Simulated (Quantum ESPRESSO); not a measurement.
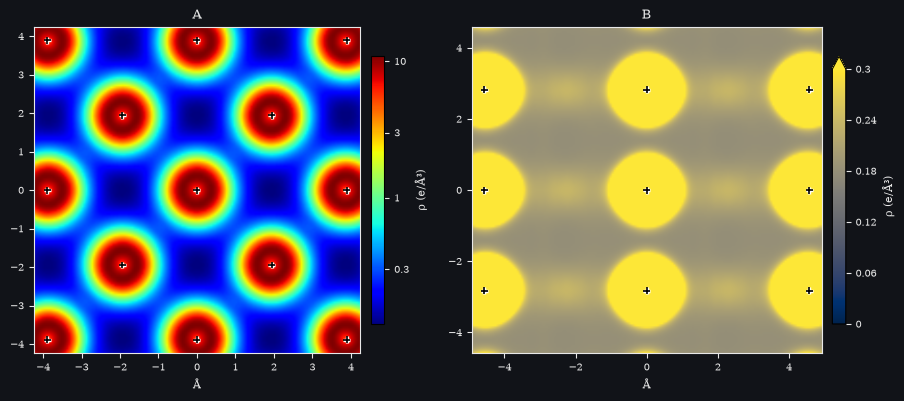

The valence pseudo-density of 2 systems, each on a plane through atoms (crosses mark nuclei in the plane).

Method: Kohn-Sham DFT of a periodic cell, r2SCAN, SG15 PBE 1.2 in Quantum ESPRESSO.

System 1: Ti, the (100) plane of the conventional cell. Space group P6/mmm; a cell that goes back to a database of computed crystals (as listed there, or changed since), not necessarily the ambient phase.

```cif
data_structure
_symmetry_space_group_name_H-M 'P 1'
_symmetry_Int_Tables_number 1
_cell_length_a 4.5674
_cell_length_b 4.5674
_cell_length_c 2.8262
_cell_angle_alpha 90.000
_cell_angle_beta 90.000
_cell_angle_gamma 120.000
_cell_volume 51.06
loop_
_atom_site_label
_atom_site_type_symbol
_atom_site_fract_x
_atom_site_fract_y
_atom_site_fract_z
_atom_site_occupancy
Ti1 Ti 0.66667 0.33333 0.50000 1
Ti2 Ti 0.33333 0.66667 0.50000 1
Ti3 Ti 0.00000 0.00000 0.00000 1
```

System 2: Pd, the (100) plane of the conventional cell. Space group Fm-3m.

```
Pd
1.0
     3.89300    0.00000    0.00000
     0.00000    3.89300    0.00000
     0.00000    0.00000    3.89300
Pd
4
Direct
  0.00000 0.00000 0.00000
  0.50000 0.50000 0.00000
  0.50000 0.00000 0.50000
  0.00000 0.50000 0.50000
```

**Which map belongs to which system?**

Panel A is system 2, Pd: the plane holds Pd. Pd–Pd (2.75 Å): ρ at the midpoint is about 0.31 e/Å³. Panel B is system 1, Ti: the plane holds Ti. Ti–Ti (2.83 Å): the density is about 0.19 e/Å³ at the midpoint.

Cost: of two timed runs behind this (r2SCAN band structure), the shorter took 68 s of wall time and the longer 13 min, on one thread of Arm Neoverse V1 or Arm Neoverse V2. The hosts were shared with other jobs, which can slow a run. Quantum ESPRESSO was version 7.5.
